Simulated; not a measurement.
Consider this structure.

```
Al Ni
1.0
     2.86324    0.00000    0.00000
     0.00000    2.86324    0.00000
     0.00000    0.00000    2.86324
Al Ni
1 1
Direct
  0.00000 0.00000 0.00000
  0.50000 0.50000 0.50000
```

Q: Say what kind of structure these coordinates give.

A: The stoichiometry is AlNi. It is primitive cubic, space group Pm-3m (No. 221). The prototype is caesium chloride (CsCl, B2) type. In the cell are 1 Al, 1 Ni, which makes 1 formula unit. About every Al there are eight Ni in a cubic arrangement at 2.48 Å. Ni sits among eight Al in a cubic arrangement at 2.48 Å. The bonds build a three-dimensional framework.

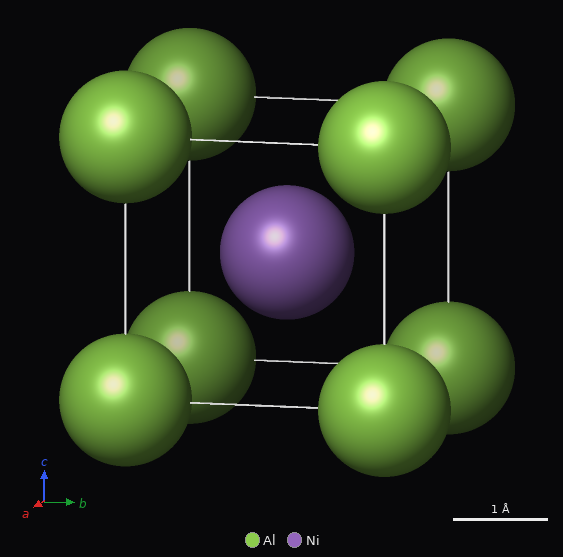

The crystal in a spheres-only representation, seen slightly off an axis. One conventional unit cell is framed, with atoms on its boundary repeated. Colours: aluminium green, nickel purple.

It derives from a structure listed in the Materials Project. Earlier steps of the study may have refined or changed the cell and positions. It was run through an electronic-structure code as a DFT input.

The PBEsol elastic-constant run behind this (2 atoms in its input) took 86 s on one thread of Arm Neoverse V2, with a peak memory of 0.61 GiB. Command: `dft run input.yaml --threads 1 --pin off --max-ram 3072MiB --backend cpu --events-out ev --progress --plain --runs-dir out`. The host was shared, and the program was a development build.
